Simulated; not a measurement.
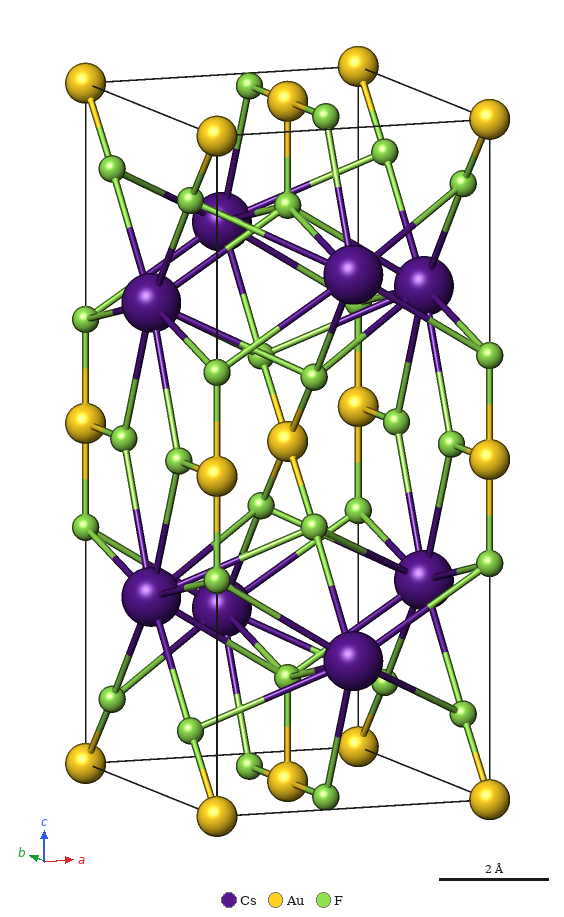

Shown here is a ball-and-stick view of the crystal, taken slightly off an axis. The conventional unit cell is drawn as a box.

CsAuF4, space group Immm (No. 71), a = 5.39 Å, b = 6.64 Å, c = 12.67 Å, α = 90.00°, β = 90.00°, γ = 90.00°.

Run with DFT, PBE with spin-orbit coupling, plane waves, PAW and these settings: a cutoff energy of 420 eV, k-points about 0.25 Å⁻¹ apart, no moments seeded, so the run stays non-magnetic, spinor wavefunctions.

### Does it come out as a metal, or with a gap?

A semiconductor at this level, with a gap of 2.38 eV, indirect; the smallest direct gap is 2.53 eV.

### What pressure does the calculation give for this cell?

The computed pressure is 3.2 GPa (compressed: it would expand). The stress isn't hydrostatic: its largest component is 3.7 GPa in size.

Source of the structure: a structure listed in the Materials Project. Earlier steps of the study may have refined or changed the cell and positions. An electronic-structure calculation with the program was run on it.

The run behind this (12 atoms in its input) needed 42 s (wall time) on one NVIDIA H100 GPU, with 2 threads of AMD EPYC 7R13 (Zen 3). The host was shared with other jobs. The program was a development build.
